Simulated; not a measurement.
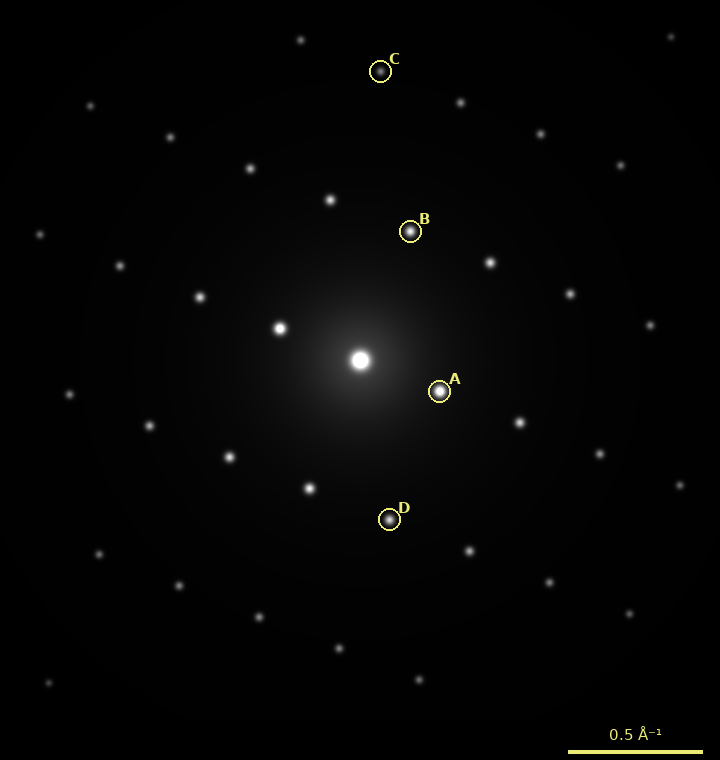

Simulated selected-area electron diffraction pattern (100 kV, kinematic approximation, thin crystal, B = 0.8 Å² for all atoms). The zone axis points towards the electron source and the pattern is seen from the source side.

Crystal: La, space group P6_3/mmc (No. 194), a = 3.86 Å, c = 12.42 Å (hexagonal axes). Structure: the geometry relaxed with the program, DFT, BLYP, plane waves (420 eV) with PAW, scalar-relativistic.

```
La
1.0
     3.86210    0.00000    0.00000
    -1.93105    3.34468    0.00000
     0.00000    0.00000   12.41603
La
4
Direct
  0.00000 0.00000 0.00000
  0.00000 0.00000 0.50000
  0.33333 0.66667 0.75000
  0.66667 0.33333 0.25000
```

Spot A is indexed 0 0 -4 and spot B -1 2 0.

Question: Index the other marked spots.

Answer: C = −A + 2B = -2 4 4 (d = 0.922 Å). D = A − B = 1 -2 -4 (d = 1.640 Å).

Question: Which zone axis is this?

Answer: The cross product of A and B is parallel to [210]; every spot obeys hu + kv + lw = 0.

Question: What are the spacings of A and B and the angle between them?

Answer: d(A) = 3.104 Å, d(B) = 1.931 Å, and the angle is 90.0°.

Run time: a run of the BLYP relaxation behind this (4 atoms in its input) needed 7.5 s of wall time on 4 threads (processor not recorded). The program was a development build.
